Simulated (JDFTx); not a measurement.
# ZnO (P6_3/mmc) in JDFTx: equation of state

How stiff is ZnO in PBEsol, and what volume does it want? The cell is scaled to several volumes.

Program: JDFTx 1.7.0 (patched build). These are calculated values, not measurements. Logs are shortened: lines on timing, memory, paths and dates and some standing lists are left out, and cuts for length are marked. The log counts tension as positive stress, the text compression.

**1. Starting point**

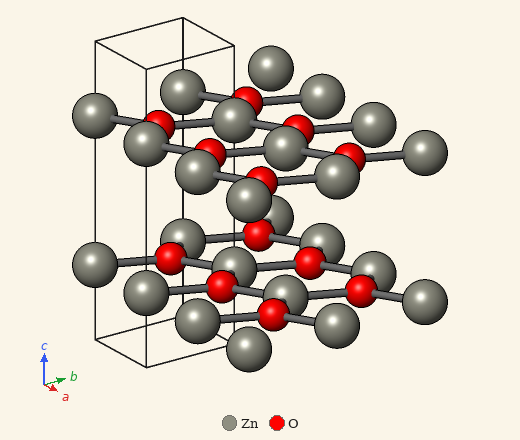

The structure, seen slightly off an axis (zinc grey, oxygen red).

Measurements of this composition are mostly on another form, of space group No. 186.

**2. Equation of state, PBEsol, 15.69 Å³/atom (volume scaled by 0.94)**

Input file ZnO.in:

```
lattice \
    6.0865186335    -3.0432593166     0.0000000000 \
    0.0000000000     5.2710797571     0.0000000000 \
    0.0000000000     0.0000000000    13.1995126615
coords-type Lattice
ion Zn     0.0000000000     0.0000000000     0.2500000000 1
ion Zn     0.0000000000     0.0000000000     0.7500000000 1
ion O      0.6666666667     0.3333333333     0.7500000000 1
ion O      0.3333333333     0.6666666667     0.2500000000 1

ion-species pseudo/Zn.upf
ion-species pseudo/O.upf
elec-cutoff 42 336
elec-ex-corr gga-PBEsol
kpoint-folding 9 9 4
elec-smearing Fermi 0.0018374661
elec-n-bands 34
electronic-SCF nIterations 100 energyDiffThreshold 1e-09
electronic-minimize nIterations 30 energyDiffThreshold 1e-7
forces-output-coords Cartesian

dump-name run.$VAR
dump End Ecomponents EigStats BandEigs Kpoints Forces Stress
```

Potentials or basis: PseudoDojo-SR-PBEsol-0.4.1-standard with smoothed tails.

Command:

```
$ jdftx -c 1 -i ZnO.in -o ZnO.out
```

The log of the run:

```text
*************** JDFTx 1.7.0 (patched build) ***************

Input parsed successfully to the following command list (including defaults):
[... the input with its defaults ...]

---------- Setting up symmetries ----------

Found 24 point-group symmetries of the bravais lattice
Found 24 space-group symmetries with basis
Applied RMS atom displacement 2.48481e-10 bohrs to make symmetries exact.

---------- Initializing the Grid ----------
R =
[      6.08652     -3.04326            0  ]
[            0      5.27108            0  ]
[            0            0      13.1995  ]
unit cell volume = 423.474
G =
[    1.03231   0.596006         -0  ]
[          0    1.19201          0  ]
[          0         -0   0.476016  ]
Minimum fftbox size, Smin = [  52  52  112  ]
Chosen fftbox size, S = [  54  54  112  ]

---------- Initializing tighter grid for wavefunction operations ----------
R =
[      6.08652     -3.04326            0  ]
[            0      5.27108            0  ]
[            0            0      13.1995  ]
unit cell volume = 423.474
G =
[    1.03231   0.596006         -0  ]
[          0    1.19201          0  ]
[          0         -0   0.476016  ]
Minimum fftbox size, Smin = [  36  36  80  ]
Chosen fftbox size, S = [  36  36  80  ]

---------- Exchange Correlation functional ----------
Initalized PBEsol GGA exchange.
Initalized PBEsol GGA correlation.

---------- Setting up pseudopotentials ----------
Width of ionic core gaussian charges (only for fluid interactions / plotting) set to 0

Reading pseudopotential file 'pseudo/Zn.upf':
  'Zn' pseudopotential, 'PBESOL' functional
  Generated using ONCVPSP code by D. R. Hamann
  20 valence electrons, 4 orbitals, 6 projectors, 1001 radial grid points, with lMax = 2
    3S    l: 0   occupation:  2.0   eigenvalue: -4.737836
    3P    l: 1   occupation:  6.0   eigenvalue: -3.059602
    3D    l: 2   occupation: 10.0   eigenvalue: -0.373698
    4S    l: 0   occupation:  2.0   eigenvalue: -0.220431
  Core radius for overlap checks: 1.79 bohrs.

Reading pseudopotential file 'pseudo/O.upf':
  'O' pseudopotential, 'PBESOL' functional
  Generated using ONCVPSP code by D. R. Hamann
  6 valence electrons, 2 orbitals, 5 projectors, 936 radial grid points, with lMax = 2
    2S    l: 0   occupation:  2.0   eigenvalue: -0.874950
    2P    l: 1   occupation:  4.0   eigenvalue: -0.329796
  Core radius for overlap checks: 1.39 bohrs.

Initialized 2 species with 4 total atoms.

Folded 1 k-points by 9x9x4 to 324 k-points.

---------- Setting up k-points, bands, fillings ----------
Reduced to 36 k-points under symmetry.
Computing the number of bands and number of electrons
Calculating initial fillings.
nElectrons:  52.000000   nBands: 34   nStates: 36

----- Setting up reduced wavefunction bases (one per k-point) -----
average nbasis = 5504.219 , ideal nbasis = 5505.470

---------- Setting up ewald sum ----------
Optimum gaussian width for ewald sums = 2.377801 bohr.
Real space sum over 1183 unit cells with max indices [  6  6  3  ]
Reciprocal space sum over 2541 terms with max indices [  5  5  10  ]

---------- Allocating electronic variables ----------
Initializing wave functions:  linear combination of atomic orbitals
Note: number of bands (34) exceeds available atomic orbitals (28)
Zn pseudo-atom occupations:   s ( 2 2 )  p ( 6 )  d ( 10 )
O pseudo-atom occupations:   s ( 2 )  p ( 4 )
	FillingsUpdate:  mu: +0.497945910  nElectrons: 52.000000
LCAOMinimize: Iter:   0  F: -444.3960361374125227  |grad|_K:  5.549e-03  alpha:  1.000e+00
	FillingsUpdate:  mu: +0.339741686  nElectrons: 52.000000
LCAOMinimize: Iter:   1  F: -444.6989515733982330  |grad|_K:  1.845e-03  alpha:  3.124e-01  linmin: -3.787e-01  cgtest:  8.439e-01
LCAOMinimize: Encountered beta<0, resetting CG.
[... 9 lines of inner loops ...]
LCAOMinimize: Iter:   6  F: -444.7276221281713333  |grad|_K:  1.223e-07  alpha:  8.190e-01  linmin: -1.683e-04  cgtest:  1.077e-01
	FillingsUpdate:  mu: +0.277372395  nElectrons: 52.000000
LCAOMinimize: Iter:   7  F: -444.7276221283652262  |grad|_K:  5.605e-08  alpha:  6.036e-01  linmin: -2.953e-03  cgtest:  1.146e-02
LCAOMinimize: Converged (|Delta F|<1.000000e-06 for 2 iters).

-------- Electronic minimization -----------
Will mix electronic density at each iteration.
	FillingsUpdate:  mu: +0.277372395  nElectrons: 52.000000
	FillingsUpdate:  mu: +0.255869434  nElectrons: 52.000000
SCF: Cycle:  0   F: -444.838871504469751   dF: -1.112e-01   |Residual|: 3.445e-01   |deigs|: 7.366e-02
	FillingsUpdate:  mu: +0.225391468  nElectrons: 52.000000
SCF: Cycle:  1   F: -444.949523836193919   dF: -1.107e-01   |Residual|: 8.050e-02   |deigs|: 3.317e-02
	FillingsUpdate:  mu: +0.233286777  nElectrons: 52.000000
SCF: Cycle:  2   F: -444.957282589133570   dF: -7.759e-03   |Residual|: 2.866e-02   |deigs|: 7.041e-03
	FillingsUpdate:  mu: +0.237021660  nElectrons: 52.000000
SCF: Cycle:  3   F: -444.957423483038099   dF: -1.409e-04   |Residual|: 9.034e-03   |deigs|: 3.212e-03
	FillingsUpdate:  mu: +0.237047842  nElectrons: 52.000000
SCF: Cycle:  4   F: -444.957484290432205   dF: -6.081e-05   |Residual|: 3.056e-03   |deigs|: 1.234e-03
	FillingsUpdate:  mu: +0.237620496  nElectrons: 52.000000
SCF: Cycle:  5   F: -444.957484901356679   dF: -6.109e-07   |Residual|: 2.223e-03   |deigs|: 8.491e-04
	FillingsUpdate:  mu: +0.237842059  nElectrons: 52.000000
SCF: Cycle:  6   F: -444.957489969865890   dF: -5.069e-06   |Residual|: 3.982e-04   |deigs|: 3.099e-04
	FillingsUpdate:  mu: +0.237919089  nElectrons: 52.000000
SCF: Cycle:  7   F: -444.957490161374778   dF: -1.915e-07   |Residual|: 2.864e-04   |deigs|: 6.115e-05
	FillingsUpdate:  mu: +0.237943105  nElectrons: 52.000000
SCF: Cycle:  8   F: -444.957490244326209   dF: -8.295e-08   |Residual|: 8.011e-05   |deigs|: 8.185e-05
	FillingsUpdate:  mu: +0.237937869  nElectrons: 52.000000
SCF: Cycle:  9   F: -444.957490256548738   dF: -1.222e-08   |Residual|: 4.768e-05   |deigs|: 3.449e-05
	FillingsUpdate:  mu: +0.237932164  nElectrons: 52.000000
SCF: Cycle: 10   F: -444.957490260995428   dF: -4.447e-09   |Residual|: 2.642e-05   |deigs|: 2.122e-05
	FillingsUpdate:  mu: +0.237932310  nElectrons: 52.000000
SCF: Cycle: 11   F: -444.957490262155659   dF: -1.160e-09   |Residual|: 4.912e-06   |deigs|: 1.941e-05
	FillingsUpdate:  mu: +0.237932142  nElectrons: 52.000000
SCF: Cycle: 12   F: -444.957490262467729   dF: -3.121e-10   |Residual|: 6.598e-06   |deigs|: 1.805e-05
	FillingsUpdate:  mu: +0.237931812  nElectrons: 52.000000
SCF: Cycle: 13   F: -444.957490262591989   dF: -1.243e-10   |Residual|: 2.729e-06   |deigs|: 3.349e-05
SCF: Converged (|Delta E|<1.000000e-09 for 2 iters).

Setting wave functions to eigenvectors of Hamiltonian

# Stress tensor in Cartesian coordinates [Eh/a0^3]:
[ -6.02495e-05            0            0  ]
[            0 -6.02495e-05            0  ]
[            0            0   2.6729e-05  ]

# Ionic positions in lattice coordinates:
ion Zn   0.000000000000000   0.000000000000000   0.250000000000000 1
ion Zn   0.000000000000000   0.000000000000000   0.750000000000000 1
ion O   0.666666666666667   0.333333333333333   0.750000000000000 1
ion O   0.333333333333333   0.666666666666667   0.250000000000000 1

# Forces in Cartesian coordinates:
force Zn  -0.000000000000000  -0.000000000000000   0.000000000000000 1
force Zn  -0.000000000000000   0.000000000000000   0.000000000000000 1
force O   0.000000000000000   0.000000000000000   0.000000000000000 1
force O   0.000000000000000  -0.000000000000000   0.000000000000000 1

# Energy components:
   Eewald =     -216.8114803518374742
       EH =      192.3942663887444269
     Eloc =     -479.3130304171011744
      Enl =     -101.4298872718139677
      Exc =      -52.7637773640080638
 Exc_core =        5.8595394469000954
       KE =      207.1068795088739876
-------------------------------------
     Etot =     -444.9574900602422645
       TS =        0.0000002023497418
-------------------------------------
        F =     -444.9574902625919890

IonicMinimize: Iter:   0  F: -444.957490262591989  |grad|_K:        nan
IonicMinimize: None of the convergence criteria satisfied after 0 iterations.

#--- Lowdin population analysis ---
# oxidation-state Zn +1.425 +1.425
# oxidation-state O -1.231 -1.231

Dumping 'run.eigStats' ...
	eMin: -4.320408 at state 0 ( [ +0.000000 +0.000000 +0.000000 ] spin 0 )
	HOMO: +0.220149 at state 0 ( [ +0.000000 +0.000000 +0.000000 ] spin 0 )
	mu  : +0.237932
	LUMO: +0.250731 at state 0 ( [ +0.000000 +0.000000 +0.000000 ] spin 0 )
	eMax: +0.753422 at state 8 ( [ +0.000000 +0.222222 +0.500000 ] spin 0 )
	HOMO-LUMO gap: +0.030582
	Optical gap  : +0.030582 at state 0 ( [ +0.000000 +0.000000 +0.000000 ] spin 0 )
Done!
[note: mu as printed may lie anywhere between the filled and the empty levels]
```

Run time: 4.8 min. Hardware: 1 thread of Arm Neoverse V1, shared host; peak memory 0.36 GiB.

Results:

```yaml
Free_energy: -12107.9101 eV
Pressure: 0.9 GPa
Band_gap_on_the_k_mesh: 0.83 eV, direct
Loewdin_charges: Zn +1.43; O -1.23 e
```

Caveat: an odd mesh through Γ misses points on the zone boundary, where band edges often lie.

**3. Equation of state, PBEsol, 16.02 Å³/atom (volume scaled by 0.96)**

Edit ZnO.in of step 2 so:

```diff
@@ -1,5 +1,5 @@
 lattice \
-    6.0865186335    -3.0432593166     0.0000000000 \
-    0.0000000000     5.2710797571     0.0000000000 \
-    0.0000000000     0.0000000000    13.1995126615
+    6.1293828530    -3.0646914264     0.0000000000 \
+    0.0000000000     5.3082012602     0.0000000000 \
+    0.0000000000     0.0000000000    13.2924700387
 coords-type Lattice
@@ -22,2 +22,2 @@
 dump-name run.$VAR
-dump End Ecomponents EigStats BandEigs Kpoints Forces Stress
+dump End Ecomponents EigStats BandEigs Kpoints Forces Stress ElecDensity Dtot KEdensity
```

Potentials or basis: PseudoDojo-SR-PBEsol-0.4.1-standard with smoothed tails.

Command:

```
$ jdftx -c 1 -i ZnO.in -o ZnO.out
```

Run time: 4.7 min. Hardware: 1 thread of Arm Neoverse V1, shared host; peak memory 0.37 GiB.

The run converged. Its results:

- Free energy: -12107.9090 eV
- Pressure: -1.2 GPa
- Band gap on the k mesh: 0.83 eV, direct
- Loewdin charges: Zn +1.42; O -1.23 e

Caveat: an odd mesh through Γ misses points on the zone boundary, where band edges often lie.

**4. Equation of state, PBEsol, 16.36 Å³/atom (volume scaled by 0.98)**

Edit ZnO.in of step 3 so:

```diff
@@ -1,5 +1,5 @@
 lattice \
-    6.1293828530    -3.0646914264     0.0000000000 \
-    0.0000000000     5.3082012602     0.0000000000 \
-    0.0000000000     0.0000000000    13.2924700387
+    6.1716557947    -3.0858278973     0.0000000000 \
+    0.0000000000     5.3448107016     0.0000000000 \
+    0.0000000000     0.0000000000    13.3841451428
 coords-type Lattice
```

Command:

```
$ jdftx -c 1 -i ZnO.in -o ZnO.out
```

Wall time 6.1 min (1 thread of Arm Neoverse V1, shared host); peak memory 0.38 GiB.

It converged, with:

* Free energy: -12107.8910 eV
* Pressure: -3.1 GPa
* Band gap on the k mesh: 0.83 eV, direct
* Loewdin charges: Zn +1.42; O -1.22 e

Caveat: an odd mesh through Γ misses points on the zone boundary, where band edges often lie.

**5. Equation of state, PBEsol, 16.69 Å³/atom**

Edit ZnO.in of step 4 so:

```diff
@@ -1,5 +1,5 @@
 lattice \
-    6.1716557947    -3.0858278973     0.0000000000 \
-    0.0000000000     5.3448107016     0.0000000000 \
-    0.0000000000     0.0000000000    13.3841451428
+    6.2133574367    -3.1066787183     0.0000000000 \
+    0.0000000000     5.3809253829     0.0000000000 \
+    0.0000000000     0.0000000000    13.4745812992
 coords-type Lattice
```

Command:

```
$ jdftx -c 1 -i ZnO.in -o ZnO.out
```

Run time: 6.5 min. Hardware: 1 thread of Arm Neoverse V1, shared host; peak memory 0.37 GiB.

Results (log left out):

- Free energy: -12107.8581 eV
- Pressure: -4.8 GPa
- Band gap on the k mesh: 0.83 eV, direct
- Loewdin charges: Zn +1.41; O -1.22 e

Caveat: an odd mesh through Γ misses points on the zone boundary, where band edges often lie.

**6. Equation of state, PBEsol, 17.02 Å³/atom (volume scaled by 1.02)**

Edit ZnO.in of step 5 so:

```diff
@@ -1,5 +1,5 @@
 lattice \
-    6.2133574367    -3.1066787183     0.0000000000 \
-    0.0000000000     5.3809253829     0.0000000000 \
-    0.0000000000     0.0000000000    13.4745812992
+    6.2545066983    -3.1272533492     0.0000000000 \
+    0.0000000000     5.4165616889     0.0000000000 \
+    0.0000000000     0.0000000000    13.5638195376
 coords-type Lattice
```

Potentials or basis: PseudoDojo-SR-PBEsol-0.4.1-standard with smoothed tails.

Command:

```
$ jdftx -c 1 -i ZnO.in -o ZnO.out
```

Wall time 6.3 min (1 thread of Arm Neoverse V1, shared host); peak memory 0.39 GiB.

It converged, with:

```
Free energy            : -12107.8119 eV
Pressure               : -6.3 GPa
Band gap on the k mesh : 0.83 eV, direct
Loewdin charges        : Zn +1.41; O -1.21 e
```

Caveat: an odd mesh through Γ misses points on the zone boundary, where band edges often lie.

**7. Equation of state, PBEsol, 17.36 Å³/atom (volume scaled by 1.04)**

Edit ZnO.in of step 6 so:

```diff
@@ -1,5 +1,5 @@
 lattice \
-    6.2545066983    -3.1272533492     0.0000000000 \
-    0.0000000000     5.4165616889     0.0000000000 \
-    0.0000000000     0.0000000000    13.5638195376
+    6.2951215163    -3.1475607581     0.0000000000 \
+    0.0000000000     5.4517351529     0.0000000000 \
+    0.0000000000     0.0000000000    13.6518987558
 coords-type Lattice
```

Command:

```
$ jdftx -c 1 -i ZnO.in -o ZnO.out
```

It took 6.3 min on 1 thread of Arm Neoverse V1, shared host; peak memory 0.38 GiB.

It converged, with:

```
Free energy            : -12107.7538 eV
Pressure               : -7.6 GPa
Band gap on the k mesh : 0.83 eV, direct
Loewdin charges        : Zn +1.40; O -1.21 e
```

Caveat: an odd mesh through Γ misses points on the zone boundary, where band edges often lie.

**8. Equation of state, PBEsol, 17.69 Å³/atom (volume scaled by 1.06)**

Edit ZnO.in of step 7 so:

```diff
@@ -1,5 +1,5 @@
 lattice \
-    6.2951215163    -3.1475607581     0.0000000000 \
-    0.0000000000     5.4517351529     0.0000000000 \
-    0.0000000000     0.0000000000    13.6518987558
+    6.3352189127    -3.1676094563     0.0000000000 \
+    0.0000000000     5.4864605170     0.0000000000 \
+    0.0000000000     0.0000000000    13.7388558695
 coords-type Lattice
```

Command:

```
$ jdftx -c 1 -i ZnO.in -o ZnO.out
```

It took 6.2 min on 1 thread of Arm Neoverse V1, shared host; peak memory 0.4 GiB.

Results (log left out):

* Free energy: -12107.6851 eV
* Pressure: -8.8 GPa
* Band gap on the k mesh: 0.83 eV, direct
* Loewdin charges: Zn +1.40; O -1.21 e

Caveat: an odd mesh through Γ misses points on the zone boundary, where band edges often lie.

**9. Equation of state, PBEsol**

Potentials or basis: PseudoDojo-SR-PBEsol-0.4.1-standard with smoothed tails.

No new run: the results of the series are fitted here.

What came out:

```yaml
Equilibrium_volume: 15.83 Å³/atom
Bulk_modulus_at_fixed_shape_and_positions: 102 GPa
Pressure_derivative_of_the_bulk_modulus: 4.4
```

Energy against volume, from the lowest point:
| volume (Å³/atom) | energy (meV/atom) |
| --- | --- |
| 15.688 | 0.00 |
| 16.022 | 0.29 |
| 16.356 | 4.78 |
| 16.689 | 13.00 |
| 17.023 | 24.56 |
| 17.357 | 39.08 |
| 17.691 | 56.26 |

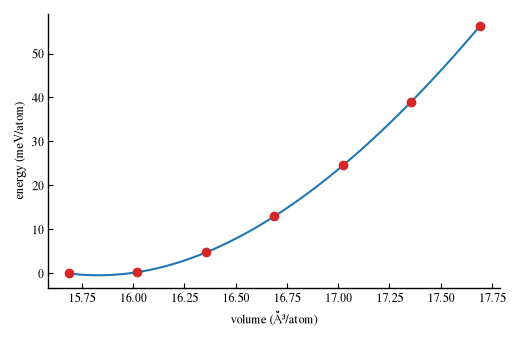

The points and the Birch-Murnaghan fit.

Caveat: the cell was scaled at fixed shape and fractional positions, which overstates the stiffness of a crystal with free parameters, most of all of layers and chains.
